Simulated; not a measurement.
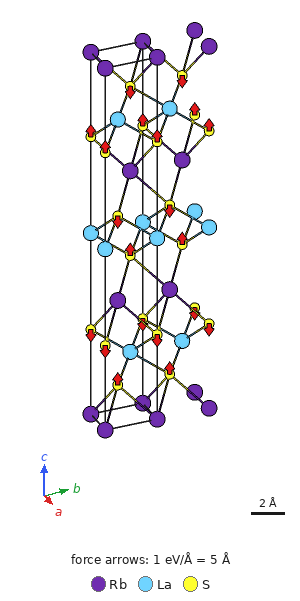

A changed version of solid RbLaS2 (set up in R-3m), with the computed forces as red arrows. Besides, all lengths are scaled by −0.7 % (volume −2.0 %). Style: ball-and-stick. Shown: the conventional cell (3 times the calculation's cell), repeated 1 × 2 × 1 with one cell outlined, slightly off an axis. Lengths and directions refer to the drawn axes.

Computed with DFT, LDA, all-electron PAW with datasets made for the crystal, scalar-relativistic. Set-up: plane-wave cutoff 240 eV; k-point mesh 7 × 7 × 7; occupations fermi dirac; smearing width 0.01 eV; no spin polarisation.

Describe the distortion and the response.

The atoms keep their fractional coordinates. No relaxation follows. It lowers the energy by 9.2 meV per atom. Pressure: −2.8 GPa before, −2.0 GPa after. The principal stresses (compression positive) are −2.2 GPa along c and −1.8 GPa across it. The largest forces, 0.16 eV/Å, act on 2 S atoms of the calculation's cell. The gap on the k-mesh goes from 2.48 to 2.46 eV. Some distances before and after: Rb–S 3.372 → 3.349 Å, La–S 2.918 → 2.898 Å. The space group stays R-3m (No. 166).

Run times: of two timed runs behind this (inputs of 4 atoms), the shorter took 13 s of wall time and the longer 21 s, on one thread of Intel Xeon 6975P-C (Granite Rapids). Launch command: `dft run input.yaml --threads 1 --pin off --max-ram 4096MiB --backend cpu --events-out ev --progress --plain --runs-dir out`. The hosts were shared, so the times are rough. The program was a development build.
